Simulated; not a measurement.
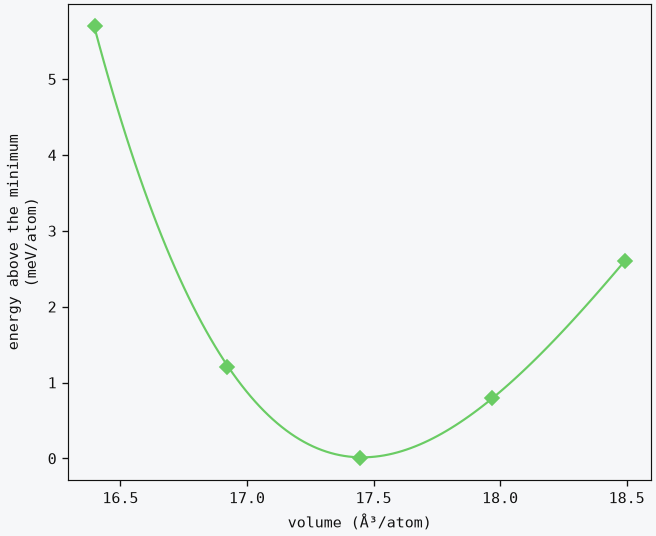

The plot gives the computed energy above the minimum against volume.

How it was computed, with an electronic-structure code: third-order Birch-Murnaghan fit to density functional energies at scaled volumes of the given relaxed cell, shape and atoms relaxed at each volume (as far as symmetry leaves them free); energies count from the fitted minimum; plane waves with PAW datasets, Γ-centred k mesh. Level: PBEsol, no spin polarisation.

> For which of these solids was it computed?
A. Rh, Fm-3m (No. 225)
B. Ti, Fm-3m (No. 225)
C. AlRu, Pm-3m (No. 221)
D. MoS₂, P-3m1 (No. 164)

D, MoS₂: energy above the minimum from 0.0 meV/atom to 5.7 meV/atom, V0 17.46 Å³/atom, B0 19.9 GPa. The others give: Rh, energy above the minimum from 0.0 meV/atom to 231.6 meV/atom, V0 13.5 Å³/atom, B0 296 GPa; AlRu, energy above the minimum from 0.0 meV/atom to 162.4 meV/atom, V0 13.18 Å³/atom, B0 219 GPa; Ti, energy above the minimum from 0.0 meV/atom to 101.8 meV/atom, V0 16.67 Å³/atom, B0 114 GPa.

For MoS₂, limits of the calculation: pressure derivative unusual.

Time and hardware: 29 of the runs behind this took 1.2 to 63 s of wall time each (median 3.8 s), on one thread of various AMD EPYC, Arm Neoverse and Intel Xeon processors. The hosts were shared, so the times are rough. The program was a development build.
